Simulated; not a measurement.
# ZnCdTe2: a trial structure relaxed

Aim: relax ZnCdTe2 from this start, structure listed in a database for this formula (R3m, No. 160), and see where it ends.

Computed with an electronic-structure code (DFT PBE, scalar-relativistic, plane waves, PAW, unless a step's input says otherwise).

## (1) Starting point

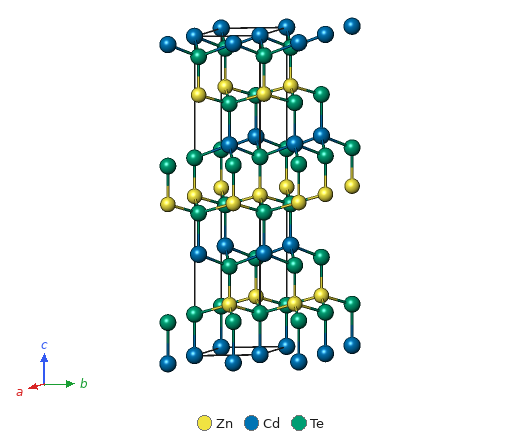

The starting structure, seen slightly off an axis (zinc yellow, cadmium blue, tellurium teal). 2×2×1 cells are drawn. Atoms on the faces are drawn again on the opposite ones. The cell drawn here is the conventional one.

Structure file:

```cif
data_structure
_symmetry_space_group_name_H-M 'P 1'
_symmetry_Int_Tables_number 1
_cell_length_a 7.8491
_cell_length_b 7.8491
_cell_length_c 7.8491
_cell_angle_alpha 33.569
_cell_angle_beta 33.569
_cell_angle_gamma 33.569
_cell_volume 131.70
loop_
_atom_site_label
_atom_site_type_symbol
_atom_site_fract_x
_atom_site_fract_y
_atom_site_fract_z
_atom_site_occupancy
Zn1 Zn 0.50021 0.50021 0.50021 1
Cd1 Cd 0.99939 0.99939 0.99939 1
Te1 Te 0.87033 0.87033 0.87033 1
Te2 Te 0.38007 0.38007 0.38007 1
```

## (2) Probe: one point at the start

Contents of input.yaml:

```yaml
crystal:
  lattice:
    - [2.266627103, 1.3086377681, 7.3999045717]
    - [-2.266627103, 1.3086377681, 7.3999045717]
    - [0.0, -2.6172755361, 7.3999045717]
  atoms:
    - { symbol: Zn, position: [0.500207, 0.500207, 0.500207] }
    - { symbol: Cd, position: [0.999394, 0.999394, 0.999394] }
    - { symbol: Te, position: [0.87033, 0.87033, 0.87033] }
    - { symbol: Te, position: [0.380069, 0.380069, 0.380069] }
basis:
  ecutwfc: 420
kpoints:
  mp_grid: { grid: [6, 6, 6] }
hamiltonian:
  xc: pbe
scf:
  occupations: { method: gaussian, width: 0.1 }
  lower_state_search: "off"
output:
  forces: true
  stress: true
  eigenvalues: true
```

On the command line:

```bash
$ dft run input.yaml --threads 1 --pin off --max-ram 2560MiB --backend cpu --events-out ev --progress --plain --runs-dir out
```

What it wrote, shortened:

```text
[...]
SCF converged after 8 iterations
Free energy (F): -25535.181425 eV
[...]
E sigma→0 (E₀):  -25535.181425 eV
Entropy (-TS):   -0.000000 eV (-0.000 meV/atom)
Fermi energy:    6.900563 eV
[...]
--- Forces (eV/Å), atoms counted from 1 ---
  atom   1  Zn     0.00000000     0.00000000     0.04380389
  atom   2  Cd     0.00000000    -0.00000000    -0.07573401
  atom   3  Te     0.00000000     0.00000000     0.02545620
  atom   4  Te     0.00000000     0.00000000     0.00647830
[...]
--- Stress (GPa, compression-positive) ---
       -0.150939       0.000000       0.000000
        0.000000      -0.150939       0.000000
        0.000000       0.000000       0.004573
  P = ⅓ Tr σ = -0.0991 GPa (-0.991 kbar)
--- Band table (eV; the first three rows and the last of 32) ---
[...]
```

It took 30 s on 1 thread of AMD EPYC (Zen 3), shared host; peak memory 0.45 GiB.

Read-out: pressure -0.1 GPa, largest force 0.08 eV/Å, gap on this mesh 0.65 eV.

## (3) The relaxation

Edit input.yaml of step 2 so:

```diff
@@ -17,4 +17,3 @@
 scf:
-  occupations: { method: gaussian, width: 0.1 }
-  lower_state_search: "off"
+  occupations: { method: gaussian, width: 0.02 }
 output:
@@ -23 +22,6 @@
   eigenvalues: true
+relax:
+  adjacent_minimum: "off"
+  f_tol: 0.01
+  max_steps: 80
+  cell: { stress_tol: 0.05 }
```

On the command line:

```bash
$ dft run input.yaml --threads 1 --pin off --max-ram 2560MiB --backend cpu --events-out ev --progress --plain --runs-dir out
```

What it wrote:

```text
Warning: RAYON_NUM_THREADS=1 ignored (pool sized by the plan → 1); use --threads N
basis.fft_grid_basis auto: the FFT boxes are laid along the combinations [[1, 0, -1], [0, 1, -1], [0, 0, 1]] of the cell's own vectors, 4.533, 4.533 and 7.849 Å long. The dense box has 32×32×54 points. Along the cell's own vectors, as sized, it would have 54×54×54, 2.85 times as many. Of the 6 symmetry operations that the crystal satisfies within crystal.symmetry.tolerance (time reversal apart; of a slab, those that keep its plane) the dense box along the cell's own vectors carries 6, and the one as laid loses 4 of those. basis.fft_grid_basis: typed keeps the cell's own vectors: state it where this run's energies or levels are differenced outside the engine with another run's, or held beside a run that keeps those vectors.
Engine: dft, x86_64-unknown-linux-gnu
Pseudopotentials: kind: paw
Pseudopotential: Zn, paw, valence charge 12, recommended cutoff 420 eV (normal), Zn.paw
Pseudopotential: Cd, paw, valence charge 20, recommended cutoff 420 eV (normal), Cd.paw
Pseudopotential: Te, paw, valence charge 16, recommended cutoff 420 eV (normal), Te.paw
Functional definition: PBE
  parameter kappa = 0.804
  parameter beta = 0.06672455060314922
  exchange = pbe_x(kappa = kappa, mu = beta*pi^2/3)
  correlation = pbe_c(beta = beta)
Crystal: 4 atoms, lattice volume = 131.697 Å³
Basis set: ecut = 420 eV, 2527 PW (Γ), FFT grids on a1−a3, a2−a3, a3, exchange–correlation on 64×64×108 points (8 copies of the dense FFT grid, shifted against one another)
Bands: 39, of which v1, the nominal top of the filled ones, is band 32 counted from 1 (31 counted from 0)
Symmetry: 6 space group operations
Space group: R3m (ITA 160), of the structure as read, at distance tolerance 5.1e-5 Å
k-points: 32 of 216 (time reversal used)
Non-local potential: Zn, projectors of the file, l = 0: 2, l = 1: 2, l = 2: 3, l = 3: 1
Non-local potential: Cd, projectors of the file, l = 0: 3, l = 1: 2, l = 2: 2, l = 3: 1
Non-local potential: Te, projectors of the file, l = 0: 2, l = 1: 2, l = 2: 2, l = 3: 2
PAW form: soft (Blöchl's): semilocal exchange-correlation on the pseudo side does not see the compensation charge
PAW one-centre angular grid: Zn, 590 points (default); XC on 64 Gauss nodes
PAW one-centre angular grid: Cd, 590 points (default); XC on 64 Gauss nodes
PAW one-centre angular grid: Te, 590 points (default); XC on 64 Gauss nodes
Initial density: superposition of atomic densities (neutral atoms: chi_scale 0, normalization atom), corrected by the library's trained network
Initial wavefunctions: pseudopotential atomic-orbital guess
Functional: x = pbe(κ = 0.804, μ = 0.2195149727645171), c = pbe(β = 0.06672455060314922)
SCF iter   1: F=—  HF=-25535.181991 eV  |F-HF|=—  |Δ(HF+E_count)|=         —  Δρ=1.20e-3  dr2=4.77e-3  ethr=1.77e-3  ⟨swp⟩=7.7  Hψ=5291  notcnv=0  defer=4
preconditioner: auto → Resta (q_TF=auto, 2.419 Å⁻¹)  ε∞=4.3  [insulator: Δε(μ)=0.635 eV  Ē_g=10.614 eV  σ=0.020 eV  W_gap=1.00  n_scr=28 (ndim 8)  ℏωp=19.4 eV  f_vac=0.165  D(μ)=0.00/eV (n_scr^D=0)  ε∞_Penn≈4.3]
SCF iter   2: F=—  HF=-25535.181468 eV  |F-HF|=—  |Δ(HF+E_count)|=   5.24e-4  Δρ=7.75e-4  dr2=1.72e-3  ethr=7.46e-6  ⟨swp⟩=2.2  Hψ=2245  notcnv=0  defer=65
SCF iter   3: F=—  HF=-25535.181433 eV  |F-HF|=—  |Δ(HF+E_count)|=   3.46e-5  Δρ=4.79e-4  dr2=1.97e-4  ethr=2.69e-6  ⟨swp⟩=2.0  Hψ=1916  notcnv=0  defer=65
SCF iter   4: F=—  HF=-25535.181388 eV  |F-HF|=—  |Δ(HF+E_count)|=   4.46e-5  Δρ=1.61e-4  dr2=5.79e-5  ethr=3.08e-7  ⟨swp⟩=2.1  Hψ=1666  notcnv=0  defer=65
SCF iter   5: F=—  HF=-25535.181402 eV  |F-HF|=—  |Δ(HF+E_count)|=   1.37e-5  Δρ=1.10e-4  dr2=1.93e-5  ethr=9.05e-8  ⟨swp⟩=2.0  Hψ=1530  notcnv=0  defer=65
SCF iter   6: F=—  HF=-25535.181420 eV  |F-HF|=—  |Δ(HF+E_count)|=   1.81e-5  Δρ=4.91e-5  dr2=3.82e-6  ethr=3.02e-8  ⟨swp⟩=2.0  Hψ=1747  notcnv=0  defer=65
SCF iter   7: F=—  HF=-25535.181425 eV  |F-HF|=—  |Δ(HF+E_count)|=   4.58e-6  Δρ=1.18e-5  dr2=2.63e-7  ethr=5.97e-9  ⟨swp⟩=2.0  Hψ=2174  notcnv=0  defer=65
SCF iter   8: F=-25535.181425 eV  HF=-25535.181425 eV  |F-HF|=1.90e-8  |Δ(HF+E_count)|=   6.31e-7  Δρ=5.10e-6  dr2=4.49e-8  ethr=1.56e-10  ⟨swp⟩=10.0  Hψ=5573  notcnv=0
SCF 1 converged in 8 iterations: F = -25535.181425 eV  dr2 = 4.49e-8
relax step   1: F+E_penalty+E_count = -25535.18142543 eV  Δ(F+E_penalty+E_count) = +0.000e0 eV  max|allowed force component| = 7.574e-2 eV/Å  Δτ_max = 0.0000 Å  P = -0.099 GPa  Ω = 131.697 Å³  (8 SCF iters, dr2 threshold 1.00e-7 eV, accepted)
Crystal: 4 atoms, lattice volume = 131.088 Å³
Initial density: handed on by an earlier stage of this run
Initial wavefunctions: those handed on with the density
iter 1 solved again at ethr=2.52e-6 eV; its pass at ethr=3.10e-3 eV (dr2=1.61e-3 eV) is discarded
SCF iter   1: F=—  HF=-25535.182856 eV  |F-HF|=—  |Δ(HF+E_count)|=         —  Δρ=1.03e-3  dr2=1.68e-3  ethr=2.52e-6  ⟨swp⟩=2.5  Hψ=6166  notcnv=0
preconditioner: auto → Resta (q_TF=auto, 2.421 Å⁻¹)  ε∞=4.4  [insulator: Δε(μ)=0.631 eV  Ē_g=10.620 eV  σ=0.020 eV  W_gap=1.00  n_scr=28 (ndim 8)  ℏωp=19.5 eV  f_vac=0.160  D(μ)=0.00/eV (n_scr^D=0)  ε∞_Penn≈4.4]
SCF iter   2: F=—  HF=-25535.182454 eV  |F-HF|=—  |Δ(HF+E_count)|=   4.03e-4  Δρ=4.83e-4  dr2=3.88e-4  ethr=2.52e-6  ⟨swp⟩=2.0  Hψ=1707  notcnv=0
SCF iter   3: F=—  HF=-25535.182372 eV  |F-HF|=—  |Δ(HF+E_count)|=   8.12e-5  Δρ=1.45e-4  dr2=5.48e-5  ethr=6.06e-7  ⟨swp⟩=2.2  Hψ=1719  notcnv=0
SCF iter   4: F=—  HF=-25535.182356 eV  |F-HF|=—  |Δ(HF+E_count)|=   1.67e-5  Δρ=1.52e-4  dr2=2.17e-5  ethr=8.56e-8  ⟨swp⟩=2.0  Hψ=1695  notcnv=0
SCF iter   5: F=—  HF=-25535.182345 eV  |F-HF|=—  |Δ(HF+E_count)|=   1.11e-5  Δρ=3.39e-5  dr2=1.64e-6  ethr=3.39e-8  ⟨swp⟩=2.0  Hψ=1615  notcnv=0
SCF iter   6: F=-25535.182346 eV  HF=-25535.182346 eV  |F-HF|=2.82e-7  |Δ(HF+E_count)|=   1.02e-6  Δρ=1.26e-5  dr2=2.55e-7  ethr=5.60e-10  ⟨swp⟩=7.0  Hψ=5519  notcnv=0
SCF 2 converged in 6 iterations: F = -25535.182346 eV  dr2 = 2.55e-7
relax step   2: F+E_penalty+E_count = -25535.18234582 eV  Δ(F+E_penalty+E_count) = -9.204e-4 eV  max|allowed force component| = 6.477e-2 eV/Å  Δτ_max = 0.0255 Å  P = +0.032 GPa  Ω = 131.088 Å³  energy of the carried Pulay correction = +1.500e-4 eV  (6 SCF iters, dr2 threshold 3.58e-7 eV, accepted)
Crystal: 4 atoms, lattice volume = 131.248 Å³
Basis set: ecut = 420 eV, 2539 PW (Γ), FFT grids on a1−a3, a2−a3, a3, exchange–correlation on 64×64×108 points (8 copies of the dense FFT grid, shifted against one another)
iter 1 solved again at ethr=3.88e-7 eV; its pass at ethr=3.10e-3 eV (dr2=2.48e-4 eV) is discarded
SCF iter   1: F=—  HF=-25535.182827 eV  |F-HF|=—  |Δ(HF+E_count)|=         —  Δρ=4.11e-4  dr2=2.53e-4  ethr=3.88e-7  ⟨swp⟩=3.2  Hψ=6308  notcnv=0
preconditioner: auto → Resta (q_TF=auto, 2.421 Å⁻¹)  ε∞=4.4  [insulator: Δε(μ)=0.618 eV  Ē_g=10.616 eV  σ=0.020 eV  W_gap=1.00  n_scr=28 (ndim 8)  ℏωp=19.4 eV  f_vac=0.161  D(μ)=0.00/eV (n_scr^D=0)  ε∞_Penn≈4.4]
SCF iter   2: F=—  HF=-25535.182766 eV  |F-HF|=—  |Δ(HF+E_count)|=   6.04e-5  Δρ=1.94e-4  dr2=5.93e-5  ethr=3.88e-7  ⟨swp⟩=2.0  Hψ=1584  notcnv=0
SCF iter   3: F=—  HF=-25535.182752 eV  |F-HF|=—  |Δ(HF+E_count)|=   1.42e-5  Δρ=5.17e-5  dr2=7.35e-6  ethr=9.27e-8  ⟨swp⟩=2.0  Hψ=1746  notcnv=0
SCF iter   4: F=—  HF=-25535.182753 eV  |F-HF|=—  |Δ(HF+E_count)|=   3.37e-7  Δρ=6.33e-5  dr2=3.44e-6  ethr=1.15e-8  ⟨swp⟩=2.0  Hψ=1626  notcnv=0
SCF iter   5: F=-25535.182751 eV  HF=-25535.182751 eV  |F-HF|=9.75e-8  |Δ(HF+E_count)|=   2.02e-6  Δρ=1.22e-5  dr2=1.95e-7  ethr=4.10e-10  ⟨swp⟩=4.6  Hψ=5250  notcnv=0
SCF 3 converged in 5 iterations: F = -25535.182751 eV  dr2 = 1.95e-7
relax step   3: F+E_penalty+E_count = -25535.18275070 eV  Δ(F+E_penalty+E_count) = -4.049e-4 eV  max|allowed force component| = 4.753e-3 eV/Å  Δτ_max = 0.0091 Å  P = -0.000 GPa  Ω = 131.248 Å³  energy of the carried Pulay correction = +1.106e-4 eV  (5 SCF iters, dr2 threshold 2.62e-7 eV, accepted)
Initial wavefunctions: pseudopotential atomic-orbital guess (no wavefunctions were taken with the density)
iter 1 solved again at ethr=3.21e-7 eV; its pass at ethr=3.10e-3 eV (dr2=2.06e-4 eV) is discarded
SCF iter   1: F=—  HF=-25535.182371 eV  |F-HF|=—  |Δ(HF+E_count)|=         —  Δρ=7.66e-5  dr2=3.55e-7  ethr=3.21e-7  ⟨swp⟩=3.5  Hψ=8639  notcnv=0
preconditioner: auto → Resta (q_TF=auto, 2.421 Å⁻¹)  ε∞=4.4  [insulator: Δε(μ)=0.625 eV  Ē_g=10.616 eV  σ=0.020 eV  W_gap=1.00  n_scr=28 (ndim 8)  ℏωp=19.4 eV  f_vac=0.161  D(μ)=0.00/eV (n_scr^D=0)  ε∞_Penn≈4.4]
SCF iter   2: F=—  HF=-25535.182575 eV  |F-HF|=—  |Δ(HF+E_count)|=   2.04e-4  Δρ=3.93e-5  dr2=1.63e-7  ethr=5.54e-10  ⟨swp⟩=3.0  Hψ=2614  notcnv=0
SCF iter   3: F=—  HF=-25535.182636 eV  |F-HF|=—  |Δ(HF+E_count)|=   6.10e-5  Δρ=1.51e-5  dr2=4.92e-8  ethr=2.54e-10  ⟨swp⟩=2.0  Hψ=1558  notcnv=0
SCF iter   4: F=—  HF=-25535.182646 eV  |F-HF|=—  |Δ(HF+E_count)|=   9.78e-6  Δρ=2.70e-6  dr2=7.57e-9  ethr=7.69e-11  ⟨swp⟩=2.0  Hψ=1822  notcnv=0
SCF iter   5: F=—  HF=-25535.182646 eV  |F-HF|=—  |Δ(HF+E_count)|=   2.41e-7  Δρ=9.93e-7  dr2=1.24e-9  ethr=1.18e-11  ⟨swp⟩=2.0  Hψ=1824  notcnv=0
SCF iter   6: F=—  HF=-25535.182646 eV  |F-HF|=—  |Δ(HF+E_count)|=   1.28e-8  Δρ=2.15e-7  dr2=7.16e-11  ethr=1.94e-12  ⟨swp⟩=2.0  Hψ=2240  notcnv=0
SCF iter   7: F=-25535.182646 eV  HF=-25535.182646 eV  |F-HF|=7.28e-12  |Δ(HF+E_count)|=  6.18e-11  Δρ=8.19e-8  dr2=8.73e-12  ethr=1.00e-12  ⟨swp⟩=5.0  Hψ=4141  notcnv=0
SCF 4 converged in 7 iterations: F = -25535.182646 eV  dr2 = 8.73e-12
relax step   4: F+E_penalty+E_count = -25535.18264634 eV  Δ(F+E_penalty+E_count) = +1.044e-4 eV  max|allowed force component| = 4.796e-3 eV/Å  Δτ_max = 0.0000 Å  P = +0.000 GPa  Ω = 131.248 Å³  stress off target by 1.47e-2 GPa  SCF on the basis re-selected at this cell (its energy is not comparable with the rows above)  (7 SCF iters)
basis re-selected at this cell: Δ(F+E_penalty+E_count) = +1.044e-4 eV, ΔP = +0.000 GPa vs the last step (what re-selecting the basis moved, of the pressure what is left beyond the Pulay correction that the steps carried, after the strain that the cell walked since its last selection, with what the two solves' SCF thresholds leave and, on support functions, any second-order correction that the steps lacked; it is no measure of the basis error at this ecutwfc). This SCF's stress stands 1.47e-2 GPa from its target on what of the cell is left free (relax.cell.stress_tol is 5.00e-2 GPa) and its largest allowed force component is 4.80e-3 eV/Å (relax.f_tol is 1.00e-2 eV/Å): within both
SCF converged after 7 iterations
Free energy (F): -25535.182646 eV
Harris-Foulkes:  -25535.182646 eV  (|F-HF|=7.28e-12)
Internal energy: -25535.182646 eV  (E = F + TS)
E sigma→0 (E₀):  -25535.182646 eV
Fermi energy:    6.951860 eV
--- Per-component energies (eV) ---
  E_band       = -1095.214252
  E_kinetic    = 995.359966
  E_local      = -8970.749867  (includes V_loc(G=0)·N_el)
  E_nonlocal   = 27.346621
  E_hartree    = 4516.058094
  E_xc         = -561.153570
  E_vxc        = -480.038807  (∫ρ·V_xc dr)
  E_paw        = -15237.088590  (= ΣΔE_a)
  E_vpaw       = -1699.247783  (= ΣTr[D̂ρ^β])
  E_aug_tail   = -0.000714  (compensation charges beyond the density's cutoff)
  E_ewald      = -6304.954586
  E_smearing   = -0.000000  (= −TS)
  E_closure    = 0.000000  (closes the sum)
  Σ components = -25535.182646   (vs F -25535.182646, Δ=0.00e0)
--- Forces (eV/Å), atoms counted from 1 ---
  atom   1  Zn    -0.00000000     0.00000000     0.00479595
  atom   2  Cd    -0.00000000     0.00000000     0.00102085
  atom   3  Te     0.00000000    -0.00000000    -0.00327673
  atom   4  Te     0.00000000    -0.00000000    -0.00253983
  max |Σ_I F_I| component: 2.35e-7 eV/Å
--- Stress (GPa, compression-positive) ---
       -0.007174       0.000000       0.000000
        0.000000      -0.007174       0.000000
        0.000000       0.000000       0.014739
  P = ⅓ Tr σ = 0.0001 GPa (0.001 kbar)
--- Band table (eV; the first three rows and the last of 32) ---
  k-point 0: bands = ["-95.4321", "-56.4949", "-56.4949", "-56.4929", "-29.5340", "-29.5340", "-29.5298", "-29.5256", "-29.5256", "-29.3362", "-29.3277", "-29.3277", "-29.3132", "-29.3132", "-4.5986", "-4.0071", "-1.5340", "-1.5340", "-1.3378", "-1.3318", "-1.3318", "-0.0864", "-0.0864", "0.0623", "0.0623", "0.0639", "2.0659", "5.7695", "5.7695", "6.5065", "6.6394", "6.6394", "7.2639", "8.4348", "11.0811", "11.0811", "11.1149", "11.8449", "11.8449"]
  k-point 1: bands = ["-95.4321", "-56.4949", "-56.4949", "-56.4929", "-29.5340", "-29.5338", "-29.5297", "-29.5257", "-29.5256", "-29.3361", "-29.3278", "-29.3277", "-29.3132", "-29.3130", "-4.4786", "-3.9618", "-1.5143", "-1.4921", "-1.3526", "-1.3295", "-1.2928", "-0.0744", "-0.0709", "0.0472", "0.0623", "0.0883", "2.2124", "4.6512", "5.1537", "5.5493", "6.2471", "6.2842", "8.5593", "9.3638", "10.6952", "11.3927", "11.6670", "11.7713", "12.4375"]
  k-point 2: bands = ["-95.4321", "-56.4950", "-56.4949", "-56.4929", "-29.5341", "-29.5335", "-29.5295", "-29.5258", "-29.5256", "-29.3360", "-29.3279", "-29.3277", "-29.3132", "-29.3127", "-4.1984", "-3.8923", "-1.4805", "-1.4224", "-1.3467", "-1.3178", "-1.1873", "-0.0419", "-0.0369", "0.0410", "0.0659", "0.1363", "2.3196", "3.4363", "3.9625", "5.1867", "5.4344", "5.7046", "9.1740", "9.7680", "10.6274", "11.8041", "12.3107", "12.6692", "13.4853"]
  k-point 31: bands = ["-95.4321", "-56.4949", "-56.4949", "-56.4929", "-29.5340", "-29.5340", "-29.5298", "-29.5256", "-29.5256", "-29.3362", "-29.3278", "-29.3278", "-29.3132", "-29.3132", "-4.4361", "-4.1914", "-1.5336", "-1.5336", "-1.4256", "-1.3312", "-1.3312", "-0.0881", "-0.0881", "-0.0407", "0.0617", "0.0617", "3.6487", "3.8810", "5.9574", "5.9574", "6.3664", "6.3664", "8.1200", "8.9911", "11.4377", "11.4377", "11.4989", "12.0145", "12.0145"]
--- Relaxed structure (3 steps of the walk, 3 accepted, 1 SCFs on fresh bases) ---
  F+E_penalty+E_count = -25535.18264634 eV   max|allowed force component| = 4.796e-3 eV/Å   (the final SCF, on the basis selected at the relaxed cell)
  cell:  # Å, volume = 131.2481 Å³
    - [2.259955771490019, 1.3047860730431184, 7.418265254317558]
    - [-2.259955771490019, 1.3047860730431184, 7.418265254317558]
    - [-1.297062829300044e-33, -2.6095721460361134, 7.418265254326374]
  atoms:
    - { symbol: Zn, position: [0.5004433711473066, 0.5004433711473066, 0.5004433711473067] }
    - { symbol: Cd, position: [0.9986549139325231, 0.9986549139325231, 0.9986549139325231] }
    - { symbol: Te, position: [0.8705285427054131, 0.8705285427054131, 0.8705285427054131] }
    - { symbol: Te, position: [0.38037317221475664, 0.38037317221475664, 0.38037317221475664] }
```

Run time: 2.2 min. Hardware: 1 thread of AMD EPYC (Zen 3), shared host; peak memory 0.48 GiB.

Relaxation path:

```
step  energy from step 1 (eV/cell)  largest force component (eV/Å)  pressure (GPa)  volume (Å³)
   1                        0.0000                          0.0757           -0.10       131.70
   2                       -0.0009                          0.0648            0.03       131.09
   3                       -0.0013                          0.0048            0.00       131.25
   4                       -0.0012                          0.0048            0.00       131.25
```

Step 1 is the start. Step 4 repeats the geometry before it on a plane-wave basis chosen anew for that cell, so its energy need not be comparable with the rows above.

Lengths and angles in the start's conventional setting:

|  | before | after | change |
| --- | --- | --- | --- |
| a (Å) | 4.533 | 4.520 | -0.3 % |
| b (Å) | 4.533 | 4.520 | -0.3 % |
| c (Å) | 22.200 | 22.255 | +0.2 % |
| volume (Å³/atom) | 32.92 | 32.81 | -0.3 % |
| shortest distance (Å) | 2.667 | 2.672 | +0.2 % |
| space group (0.01 Å) | R3m | R3m | same |

The run keeps the 6 symmetry operations of the start, so it could not have lowered the symmetry.

## (4) Changed: mp_grid.grid [4, 4, 4], n_extra_bands 2, scf.algorithm density_mixing

Edit input.yaml of step 3 so:

```diff
@@ -13,3 +13,3 @@
 kpoints:
-  mp_grid: { grid: [6, 6, 6] }
+  mp_grid: { grid: [4, 4, 4] }
 hamiltonian:
@@ -18,6 +18,8 @@
   occupations: { method: gaussian, width: 0.02 }
+  n_extra_bands: 2
+  algorithm: density_mixing
 output:
   forces: true
+  eigenvalues: true
   stress: true
-  eigenvalues: true
 relax:
```

On the command line:

```bash
$ dft run input.yaml --threads 1 --pin off --max-ram 2560MiB --backend cpu --events-out ev --progress --plain --runs-dir out
```

What it wrote, shortened:

```text
Warning: RAYON_NUM_THREADS=1 ignored (pool sized by the plan → 1); use --threads N
[...]
scf.n_extra_bands = 2 over 32 filled bands (N_el = 64.0): the run solves 34 bands
[...]
Pseudopotentials: kind: paw
Pseudopotential: Zn, paw, valence charge 12, recommended cutoff 420 eV (normal), Zn.paw
Pseudopotential: Cd, paw, valence charge 20, recommended cutoff 420 eV (normal), Cd.paw
Pseudopotential: Te, paw, valence charge 16, recommended cutoff 420 eV (normal), Te.paw
Functional definition: PBE
[...]
Crystal: 4 atoms, lattice volume = 131.697 Å³
Basis set: ecut = 420 eV, 2527 PW (Γ), FFT grids on a1−a3, a2−a3, a3, exchange–correlation on 64×64×108 points (8 copies of the dense FFT grid, shifted against one another)
Bands: 34, of which v1, the nominal top of the filled ones, is band 32 counted from 1 (31 counted from 0)
Symmetry: 6 space group operations
[...]
        0.001788       0.000000      -0.000000
        0.000000       0.001788      -0.000000
       -0.000000      -0.000000      -0.011839
  P = ⅓ Tr σ = -0.0028 GPa (-0.028 kbar)
--- Band table (eV; the first three rows and the last of 13) ---
[...]
--- Relaxed structure (3 steps of the walk, 3 accepted, 1 SCFs on fresh bases) ---
  F+E_penalty+E_count = -25535.12160726 eV   max|allowed force component| = 2.476e-3 eV/Å   (the final SCF, on the basis selected at the relaxed cell)
  cell:  # Å, volume = 131.6497 Å³
    - [2.267186132033013, 1.3089605236488986, 7.393582450755351]
    - [-2.267186132033013, 1.3089605236488986, 7.393582450755351]
    - [-7.400895249064466e-35, -2.6179210472478402, 7.393582450764196]
  atoms:
    - { symbol: Zn, position: [0.5005645389868353, 0.5005645389868353, 0.5005645389868354] }
    - { symbol: Cd, position: [0.9988144099692592, 0.9988144099692592, 0.9988144099692593] }
    - { symbol: Te, position: [0.8703721020496279, 0.8703721020496279, 0.870372102049628] }
    - { symbol: Te, position: [0.3802489489942773, 0.3802489489942773, 0.38024894899427736] }
```

Wall time 50 s (1 thread of AMD EPYC (Zen 3), shared host); peak memory 0.41 GiB.

| run | ending | energy change | pressure (GPa) | gap (eV) | force (eV/Å) | cycles | time |
| --- | --- | --- | --- | --- | --- | --- | --- |
| step 3 | converged | 0 | 0.0 | 0.62 | 0.00 | - | 2.2 min |
| variant | converged | +15.3 meV/atom | 0.0 | 0.62 | 0.00 | - | 50 s |

Changing the k-point mesh, band count and solver moves the energy by +15.3 meV/atom, and the final volume goes from 131.25 to 131.65 Å³. The energy is not variational in the mesh, so the sign tells nothing. The other settings changed steer the path, not the converged energy, so the shift is the mesh's. Cost: 50 s against 2.2 min. The variant is not converged in its settings.

(Continued in part 2 of 2.)
